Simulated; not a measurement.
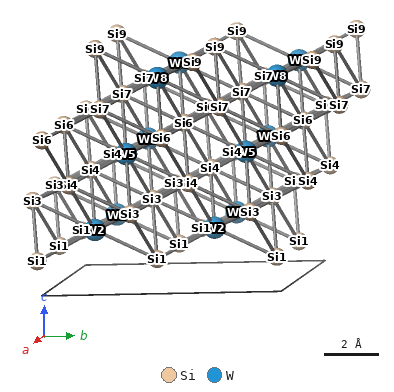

Starting structure of a slab of composition Si2W (cut from the I4/mmm phase). The picture is a ball-and-stick view of the 2 × 2 repeat of the cell, outlined in the plane, without the vacuum, seen slightly off an axis.

Case: clean slab, lower half held. The slab is the (1 0 1) face of Si2W. 4 atoms are held fixed.

Theory: DFT PBEsol, scalar-relativistic, plane waves, PAW.

The input:
```yaml
crystal:
  lattice:
    - [3.2024995622, 0.0, 0.0]
    - [-1.6012497811, 4.2232001613, 0.0]
    - [0.0, 0.0, 24.9092506114]
  atoms:
    - { symbol: Si, position: [0.4301706655, 0.860341331, 0.3412386881] }
    - { symbol: W, position: [0.1437589313, 0.2875178626, 0.3810330181] }
    - { symbol: Si, position: [0.8573471971, 0.7146943943, 0.420827348] }
    - { symbol: Si, position: [0.5739295968, 0.1478591936, 0.46020567] }
    - { symbol: W, position: [0.2875178626, 0.5750357252, 0.5] }
    - { symbol: Si, position: [0.0011061284, 0.0022122569, 0.53979433] }
    - { symbol: Si, position: [0.7176885281, 0.4353770562, 0.579172652] }
    - { symbol: W, position: [0.4312767939, 0.8625535879, 0.6189669819] }
    - { symbol: Si, position: [0.1448650597, 0.2897301195, 0.6587613119] }
basis:
  ecutwfc: 420
kpoints:
  mp_grid: { grid: [10, 7, 1] }
hamiltonian:
  xc: pbesol
scf:
  occupations: { method: gaussian, width: 0.1 }
output:
  forces: true
  eigenvalues: true
relax:
  adjacent_minimum: "off"
  f_tol: 0.03
  max_steps: 70
  constraints: [{ sites: [0, 1, 2, 3] }]
efield:
  axis: 3
  dipole_correction: true
  ramp_width: 0.04
```

Run as
```bash
dft run input.yaml --threads 2 --pin off --max-ram 5120MiB --backend cpu --events-out ev --progress --plain --runs-dir out
```

Question: Predict the outcome.

Answer: The energy falls by 99.0 meV per cell of the calculation in 4 geometry steps. The largest force component left free by the constraints goes from 1 to 0.0063 eV/Å. Si9 moves most: 0.13 Å at 42° to the normal (−c side). Largest moves by element: Si 0.13 Å, W 0.09 Å. The lattice vectors keep their values. Some distances before and after: Si7–Si9 2.622 → 2.527 Å, W5–W8 3.202 → 3.120 Å, Si7–W8 2.608 → 2.544 Å, Si6–W8 2.608 → 2.558 Å. Among the angles between lasting bonds that change: Si7–Si9–W8 104.5° → 107.9°, Si7–Si9–Si7 75.3° → 78.6°.

History of the run:

```tsv
step	E − E(0), meV/atom	largest force component, eV/Å
0	0.00	1.0026
1	-8.91	0.6198
2	-10.91	0.0957
3	-10.98	0.0340
4	-11.00	0.0063
```

The end point in the same view:

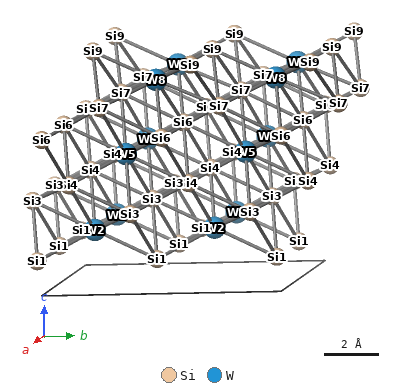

Run time: a run of the PBEsol relaxation behind this (9 atoms in its input) needed 1.9 min of wall time on 2 threads of Intel Xeon Platinum 8259CL (Skylake/Cascade Lake), with a peak memory of 0.84 GiB. The host was shared, and the program was a development build.
